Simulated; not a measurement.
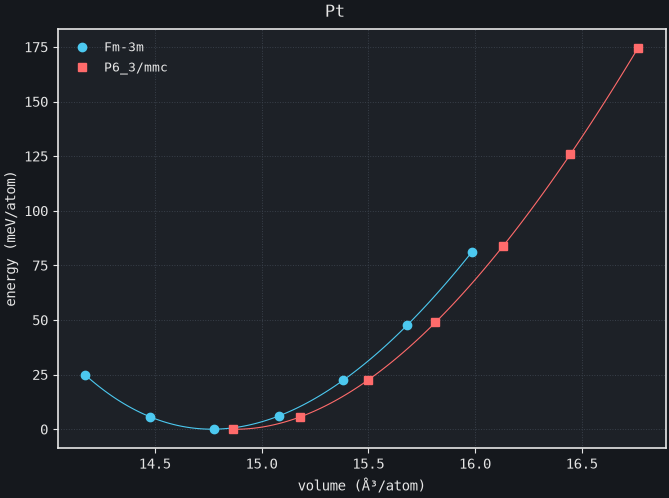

The plot gives the computed energy against volume, with one curve for each structure, for Pt. Each energy curve has its own zero, so the curves don't rank the structures.

Method: plane-wave DFT, no spin polarisation; energies at scaled volumes of the given cell, shape and fractions fixed, counted from the fit's minimum, third-order Birch-Murnaghan fit. Level: LDA.

| setting | value |
| --- | --- |
| occupations | Fermi–Dirac |
| smearing width | 0.05 eV |
| potentials | built-in PAW |
| wave cutoff | 420 eV |
| density cutoff | 1680 eV |

Settings that differ: Fm-3m: k mesh 12×12×12; P6_3/mmc: k mesh 11×11×6.

Tabulate the plotted points.

Fm-3m:
```tsv
volume (Å³/atom)	energy (meV/atom)
14.18	24.75
14.48	5.73
14.78	0.01
15.08	6.00
15.38	22.32
15.68	47.68
15.98	80.99
```

P6_3/mmc:
```tsv
volume (Å³/atom)	energy (meV/atom)
14.87	0
15.18	6
15.50	22
15.81	49
16.13	84
16.45	126
16.76	174
```

Limits of the calculation: the fit and the printed pressures may not fully agree, or the minimum may lie near the end of the range (P6_3/mmc); spin-orbit coupling left out, heavy elements.

Of two timed runs behind this (LDA equation of state), the shorter took 5.1 s of wall time and the longer 14 s, on 1 to 2 threads of Arm Neoverse V1 or Intel Xeon at 2.3 GHz. The hosts were shared, so the times are rough. The program was a development build.
